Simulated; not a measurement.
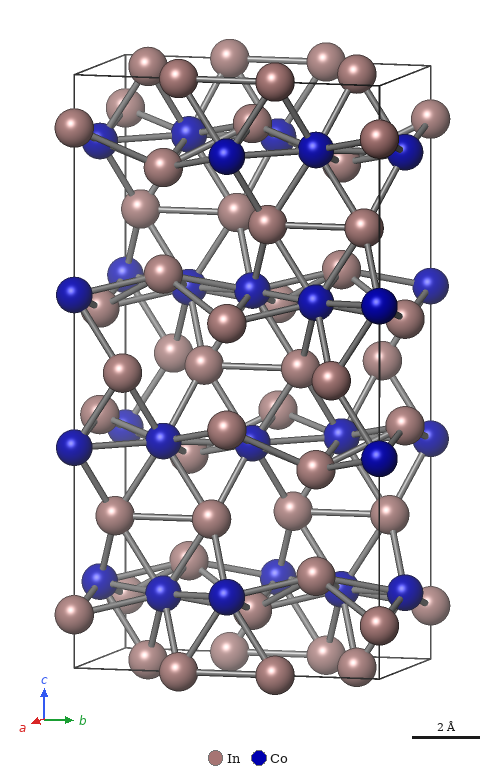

The structure above is drawn in ball-and-stick style and viewed slightly off an axis. The conventional unit cell is drawn as a box.

The lattice constants are a = 5.244 Å, b = 9.548 Å, c = 17.884 Å, α = 90.00°, β = 90.00°, γ = 90.00°.

The bonds drawn are Co–Co up to 3.05 Å, Co–In up to 3.02 Å, In–In up to 3.09 Å (cut-off distances).

The composition is In₂Co.

> State the lattice type.

Face-centred orthorhombic.

> What is Co bonded to?

Each Co has eight In and two Co (about 2.7 to 2.8 Å to In, 2.7 Å to Co).

> Describe the bonded network.

The bonds build a three-dimensional framework.

Starting structure: a structure as deposited in the Crystallography Open Database. Earlier steps of the study may have refined or changed the cell and positions. It was the input of a calculation with the program.

Cost: the run behind this (12 atoms in its input, 3 SCF iterations) took 3.9 min of wall time on 4 threads of AMD EPYC 9R45 (Zen 5), with a peak memory of 4 GiB. The host was shared, so the time is rough. The program was a development build.
